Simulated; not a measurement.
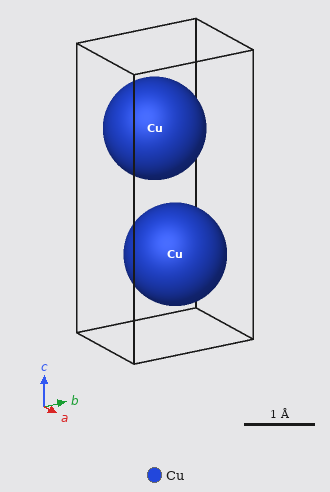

The input geometry (spheres-only view of the cell of the calculation, seen slightly off an axis).

Geometry relaxation of Cu

The run: geometry relaxation of Cu (P6₃/mmc, 2 atoms in the cell). Method and program: DFT PBE, scalar-relativistic, plane waves, PAW, no spin polarisation.

The structure derives from a Materials Project entry. It belongs to a series of runs on one base structure; here: volume × 1.03, shape and atoms relaxed.

### What the program printed
```
Engine: dft, aarch64-unknown-linux-gnu
Pseudopotentials: kind: paw
Pseudopotential: Cu, paw, valence charge 19, recommended cutoff 420 eV (normal), Cu.paw
Functional definition: PBE
  parameter kappa = 0.804
  parameter beta = 0.06672455060314922
  exchange = pbe_x(kappa = kappa, mu = beta*pi^2/3)
  correlation = pbe_c(beta = beta)
Crystal: 2 atoms, lattice volume = 24.668 Å³
Basis set: ecut = 420 eV, 489 PW (Γ), exchange–correlation on 36×36×60 points (8 copies of the dense FFT grid, shifted against one another)
Bands: 23, of which v1, the nominal top of the filled ones, is band 19 counted from 1 (18 counted from 0)
Symmetry: 24 space group operations
Space group: P63/mmc (ITA 194), of the structure as read, at distance tolerance 2.9e-5 Å
k-points: 222 of 3240
Non-local potential: Cu, projectors of the file, l = 0: 3, l = 1: 2, l = 2: 3, l = 3: 1
PAW form: soft (Blöchl's): semilocal exchange-correlation on the pseudo side does not see the compensation charge
PAW one-centre angular grid: Cu, 590 points (default); XC on 64 Gauss nodes
Initial density: superposition of atomic densities (neutral atoms: chi_scale 0, normalization atom), corrected by the library's trained network
Initial wavefunctions: pseudopotential atomic-orbital guess
Functional: x = pbe(κ = 0.804, μ = 0.2195149727645171), c = pbe(β = 0.06672455060314922)
SCF iter   1: F=—  HF=-13250.320412 eV  |F-HF|=—  |Δ(HF+E_count)|=         —  Δρ=1.29e-3  dr2=1.51e-4  ethr=1.77e-3  ⟨swp⟩=4.6  Hψ=18660  notcnv=0
preconditioner: auto → none  [metal: Δε(μ)=0.043 eV  Ē_g=10.488 eV  σ=0.100 eV  W_gap=0.24  n_scr=8 (ndim 8)  ℏωp=35.1 eV  f_vac=0.000  D(μ)=1.00/eV (n_scr^D=2)  sad-step TF]
SCF iter   2: F=—  HF=-13250.320757 eV  |F-HF|=—  |Δ(HF+E_count)|=   3.46e-4  Δρ=8.60e-4  dr2=8.74e-5  ethr=3.98e-7  ⟨swp⟩=3.1  Hψ=12538  notcnv=0
SCF iter   3: F=—  HF=-13250.320811 eV  |F-HF|=—  |Δ(HF+E_count)|=   5.35e-5  Δρ=3.58e-4  dr2=1.43e-5  ethr=2.30e-7  ⟨swp⟩=2.0  Hψ=7506  notcnv=0
SCF iter   4: F=—  HF=-13250.320810 eV  |F-HF|=—  |Δ(HF+E_count)|=   7.34e-7  Δρ=2.90e-5  dr2=9.22e-8  ethr=3.78e-8  ⟨swp⟩=2.0  Hψ=7513  notcnv=0
iter 5 did not close the SCF: its close was put off for the readings that it lacked (scf_convergence_deferred on its scf_iter line)
SCF iter   5: F=-13250.320810 eV  HF=-13250.320810 eV  |F-HF|=4.93e-10  |Δ(HF+E_count)|=   9.00e-9  Δρ=9.72e-6  dr2=4.80e-9  ethr=2.43e-10  ⟨swp⟩=2.5  Hψ=8684  notcnv=0
SCF iter   6: F=-13250.320810 eV  HF=-13250.320810 eV  |F-HF|=5.28e-11  |Δ(HF+E_count)|=   5.85e-9  Δρ=5.96e-7  dr2=3.00e-11  ethr=1.26e-11  ⟨swp⟩=5.3  Hψ=29931  notcnv=0
SCF 1 converged in 6 iterations: F = -13250.320810 eV  dr2 = 3.00e-11
  greatest PAW one-centre occupation: 1.000 electrons in one spin orbital (limit 2), on the Cu atom at site 1 (counted from 0), in its partial waves of l = 0
relax step   1: F+E_penalty+E_count = -13250.32081009 eV  Δ(F+E_penalty+E_count) = +0.000e0 eV  max|allowed force component| = 4.626e-18 eV/Å  Δτ_max = 0.0000 Å  P = -3.825 GPa  Ω = 24.668 Å³  fix = [volume]  reactions: volume -3.825 GPa  (6 SCF iters, dr2 threshold 1.00e-7 eV, accepted)
Initial density: handed on by an earlier stage of this run
Initial wavefunctions: pseudopotential atomic-orbital guess (no wavefunctions were taken with the density)
iter 1 solved again at ethr=3.51e-10 eV; its pass at ethr=3.10e-3 eV (dr2=1.34e-7 eV) is discarded
SCF iter   1: F=—  HF=-13250.320814 eV  |F-HF|=—  |Δ(HF+E_count)|=         —  Δρ=4.94e-7  dr2=1.60e-11  ethr=3.51e-10  ⟨swp⟩=4.1  Hψ=37983  notcnv=0
preconditioner: auto → none  [metal: Δε(μ)=0.043 eV  Ē_g=10.488 eV  σ=0.100 eV  W_gap=0.24  n_scr=8 (ndim 8)  ℏωp=35.1 eV  f_vac=0.000  D(μ)=1.01/eV (n_scr^D=2)]
SCF iter   2: F=—  HF=-13250.320810 eV  |F-HF|=—  |Δ(HF+E_count)|=   4.21e-6  Δρ=1.03e-6  dr2=1.21e-10  ethr=1.00e-12  ⟨swp⟩=2.0  Hψ=9354  notcnv=0
iter 3 did not close the SCF: its close was put off for the readings that it lacked (scf_convergence_deferred on its scf_iter line)
SCF iter   3: F=-13250.320810 eV  HF=-13250.320810 eV  |F-HF|=9.09e-12  |Δ(HF+E_count)|=  5.46e-12  Δρ=1.30e-7  dr2=2.64e-12  ethr=1.00e-12  ⟨swp⟩=1.0  Hψ=5106  notcnv=0
iter 4 did not close the SCF: its close was put off for the readings that it lacked (scf_convergence_deferred on its scf_iter line)
SCF iter   4: F=-13250.320810 eV  HF=-13250.320810 eV  |F-HF|=5.46e-12  |Δ(HF+E_count)|=    0.00e0  Δρ=8.37e-8  dr2=7.83e-13  ethr=1.00e-12  ⟨swp⟩=1.0  Hψ=5106  notcnv=0
iter 5 did not close the SCF: its close was put off for the readings that it lacked (scf_convergence_deferred on its scf_iter line)
SCF iter   5: F=-13250.320810 eV  HF=-13250.320810 eV  |F-HF|=3.64e-12  |Δ(HF+E_count)|=  1.82e-12  Δρ=2.60e-8  dr2=7.72e-14  ethr=1.00e-12  ⟨swp⟩=1.0  Hψ=5106  notcnv=0
iter 6 did not close the SCF: its close was put off for the readings that it lacked (scf_convergence_deferred on its scf_iter line)
SCF iter   6: F=-13250.320810 eV  HF=-13250.320810 eV  |F-HF|=0.00e0  |Δ(HF+E_count)|=  3.64e-12  Δρ=1.32e-9  dr2=1.00e-16  ethr=1.00e-12  ⟨swp⟩=1.0  Hψ=5106  notcnv=0
SCF iter   7: F=-13250.320810 eV  HF=-13250.320810 eV  |F-HF|=1.82e-12  |Δ(HF+E_count)|=  1.82e-12  Δρ=3.39e-10  dr2=7.58e-18  ethr=1.00e-12  ⟨swp⟩=2.1  Hψ=15189  notcnv=0
SCF 2 converged in 7 iterations: F = -13250.320810 eV  dr2 = 7.58e-18
relax step   2: F+E_penalty+E_count = -13250.32081009 eV  Δ(F+E_penalty+E_count) = -5.457e-11 eV  max|allowed force component| = 2.313e-18 eV/Å  Δτ_max = 0.0000 Å  P = -3.825 GPa  Ω = 24.668 Å³  fix = [volume]  reactions: volume -3.825 GPa  stress off target by 7.07e-3 GPa on what of the cell is left free  SCF on the basis re-selected at this cell (its energy is not comparable with the rows above)  (7 SCF iters)
```

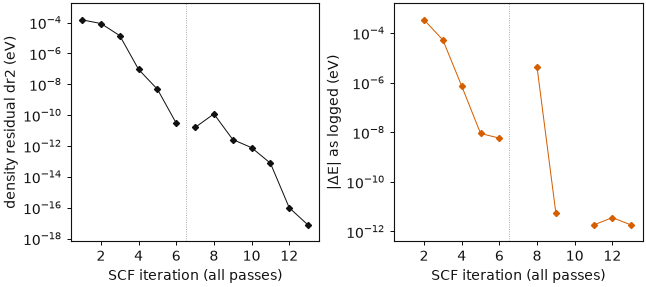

Convergence of the self-consistent field: density residual dr2 and size of the energy change against the SCF iteration. The dotted lines part the SCF passes of the relaxation: geometry steps, rejected trials and re-solves on a re-selected basis. The passes take 6 and 7 iterations.

```
basis re-selected at this cell: Δ(F+E_penalty+E_count) = -5.457e-11 eV, ΔP = -0.000 GPa vs the last step (what re-selecting the basis moved, of the pressure what is left beyond the Pulay correction that the steps carried, after the strain that the cell walked since its last selection, with what the two solves' SCF thresholds leave and, on support functions, any second-order correction that the steps lacked; it is no measure of the basis error at this ecutwfc). This SCF's stress stands 7.07e-3 GPa from its target on what of the cell is left free (relax.cell.stress_tol is 1.00e-1 GPa) and its largest allowed force component is 2.31e-18 eV/Å (relax.f_tol is 1.00e-2 eV/Å): within both
SCF converged after 7 iterations
Free energy (F): -13250.320810 eV
Harris-Foulkes:  -13250.320810 eV  (|F-HF|=1.82e-12)
Internal energy: -13250.315778 eV  (E = F + TS)
E sigma→0 (E₀):  -13250.318294 eV
Entropy (-TS):   -0.005032 eV (-2.516 meV/atom)
Fermi energy:    15.802443 eV
--- Per-component energies (eV) ---
  E_band       = -748.731196
  E_kinetic    = 598.882615
  E_local      = -8261.022245  (includes V_loc(G=0)·N_el)
  E_nonlocal   = 780.786991
  E_hartree    = 3634.347832
  E_xc         = -178.404911
  E_vxc        = -230.175148  (∫ρ·V_xc dr)
  E_paw        = -3326.935890  (= ΣΔE_a)
  E_vpaw       = -905.899596  (= ΣTr[D̂ρ^β])
  E_aug_tail   = 0.000524  (compensation charges beyond the density's cutoff)
  E_ewald      = -6497.970693
  E_smearing   = -0.005032  (= −TS)
  E_closure    = 0.000000  (closes the sum)
  Σ components = -13250.320810   (vs F -13250.320810, Δ=0.00e0)
--- Forces (eV/Å), atoms counted from 1 ---
  atom   1  Cu    -0.00000000     0.00000000     0.00000000
  atom   2  Cu    -0.00000000    -0.00000000     0.00000000
  max |Σ_I F_I| component: 6.94e-18 eV/Å
--- Stress (GPa, compression-positive) ---
       -3.828480      -0.000000       0.000000
        0.000000      -3.828480       0.000000
        0.000000       0.000000      -3.817870
  P = ⅓ Tr σ = -3.8249 GPa (-38.249 kbar)
--- Band table (eV; the first three rows and the last of 222) ---
  k-point 0: bands = ["-96.6094", "-96.5983", "-54.0233", "-53.9448", "-53.9448", "-53.9329", "-53.9310", "-53.9310", "6.7708", "11.0032", "12.9791", "13.0399", "13.0399", "13.2354", "13.2354", "13.5014", "13.5014", "14.2080", "14.2080", "14.9309", "19.3928", "36.8142", "36.8142"]
  k-point 1: bands = ["-96.6091", "-96.5986", "-54.0211", "-53.9445", "-53.9445", "-53.9351", "-53.9314", "-53.9314", "6.8594", "10.9469", "12.9624", "13.0230", "13.0230", "13.2185", "13.2185", "13.5408", "13.5408", "14.2033", "14.2033", "14.5020", "20.0498", "36.8630", "36.9021"]
  k-point 2: bands = ["-96.6084", "-96.5994", "-54.0147", "-53.9435", "-53.9435", "-53.9416", "-53.9324", "-53.9324", "7.1227", "10.7358", "12.9158", "12.9910", "12.9910", "13.1732", "13.1732", "13.6381", "13.6381", "13.7130", "14.1860", "14.1860", "21.5635", "35.4366", "36.9182"]
  k-point 221: bands = ["-96.5956", "-96.5956", "-54.0046", "-54.0046", "-53.9862", "-53.9862", "-53.9509", "-53.9509", "12.1400", "12.1400", "12.2560", "12.2560", "12.7415", "12.7415", "13.5032", "13.5032", "14.2337", "14.2337", "19.7825", "19.7825", "21.2368", "21.2368", "22.3876"]
--- Relaxed structure (1 steps of the walk, 1 accepted, 1 SCFs on fresh bases) ---
  F+E_penalty+E_count = -13250.32081009 eV   max|allowed force component| = 2.313e-18 eV/Å   (the final SCF, on the basis selected at the relaxed cell)
  cell:  # Å, volume = 24.6684 Å³
    - [2.5934378717910795, 0.0, 0.0]
    - [-1.2967189358955398, 2.245983080107725, 0.0]
    - [0.0, 0.0, 4.2350509387]
  atoms:
    - { symbol: Cu, position: [0.3333333333333333, 0.6666666666666666, 0.24999999999999997] }
    - { symbol: Cu, position: [0.6666666666666665, 0.3333333333333333, 0.75] }
```

### Trajectory as extended XYZ (Å, eV, eV/Å), 2 frames, from step=1 to step=2
```
2
Lattice="2.5934 0.0000 0.0000 -1.2967 2.2460 0.0000 0.0000 0.0000 4.2351" Properties=species:S:1:pos:R:3:forces:R:3 step=1 energy=-13250.32081 pressure_GPa=-3.82
Cu    0.0000    1.4973    1.0588    0.0000   0.0000   0.0000
Cu    1.2967    0.7487    3.1763    0.0000   0.0000   0.0000
2
Lattice="2.5934 0.0000 0.0000 -1.2967 2.2460 0.0000 0.0000 0.0000 4.2351" Properties=species:S:1:pos:R:3:forces:R:3 step=2 energy=-13250.32081 pressure_GPa=-3.82
Cu    0.0000    1.4973    1.0588    0.0000   0.0000   0.0000
Cu    1.2967    0.7487    3.1763    0.0000   0.0000   0.0000
```

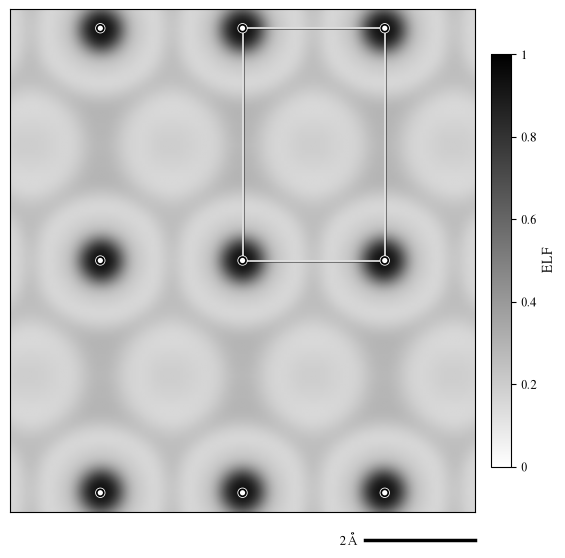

ELF on the (010) plane of the conventional cell. Circles mark the nuclei in the plane (Cu). Atoms in the plane: Cu. Cu–Cu (2.59 Å): the ELF is about 0.20 at the midpoint (no localised pair between them). The strong features right at Cu lie inside the PAW spheres (semicore, d or f shells) and say nothing about bonding. The fields are those of the smooth PAW valence density.

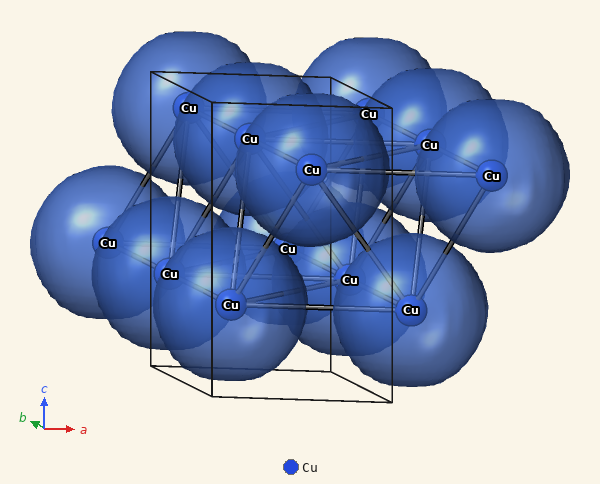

Isosurface of the valence electron density at 0.3 e/Å³ (blue), seen slightly off an axis. Sticks mark near contacts. The outline is the cell set on symmetry axes. At this value the density breaks into separate islands; it holds about 90 % of the electrons treated as valence (semicore included). It is pinched off along the Cu–Cu (2.59 Å) contacts. On the grid the lowest density along these lines, outside the cores, is 0.25 e/Å³ (Cu–Cu, 2.59 Å).

The run was set up as follows.

### Input file
```yaml
crystal:
  lattice:
    - [2.5934378718, 0.0, 0.0]
    - [-1.2967189359, 2.2459830801, 0.0]
    - [0.0, 0.0, 4.2350509387]
  atoms:
    - { symbol: Cu, position: [0.3333333333, 0.6666666667, 0.25] }
    - { symbol: Cu, position: [0.6666666667, 0.3333333333, 0.75] }
basis:
  ecutwfc: 420
kpoints:
  mp_grid: { grid: [18, 18, 10] }
hamiltonian:
  xc: pbe
scf:
  occupations: { method: gaussian, width: 0.1 }
output:
  forces: true
  stress: true
  eigenvalues: true
  write_density: true
  write_potential: true
  elf: true
  volumetric_format: npy
relax:
  adjacent_minimum: "off"
  f_tol: 0.01
  max_steps: 30
  cell: { stress_tol: 0.1, fix: [volume] }
```

Command:
```bash
dft run input.yaml --threads 1 --pin off --max-ram 2560MiB --backend cpu --events-out ev --progress --plain --runs-dir out
```

### Key numbers

- outcome: converged
- space group (tolerance 0.01 Å): P6₃/mmc (194)
- electrons treated: 38
- free energy: −13250.3208 eV
- Fermi energy: 15.802 eV
- gap on the k-point mesh: none (metallic)
- pressure: −3.82 GPa
- final volume: 24.67 Å³
- largest force (length of the vector) at the end: under 0.001 eV/Å
- final cell: a = 2.593 Å, b = 2.593 Å, c = 4.235 Å, α = 90.00°, β = 90.00°, γ = 120.00°
- hardware: 1 thread of Arm Neoverse V2, 24 GiB of memory available, shared host
- wall time: 14 s
- peak memory: 0.38 GiB
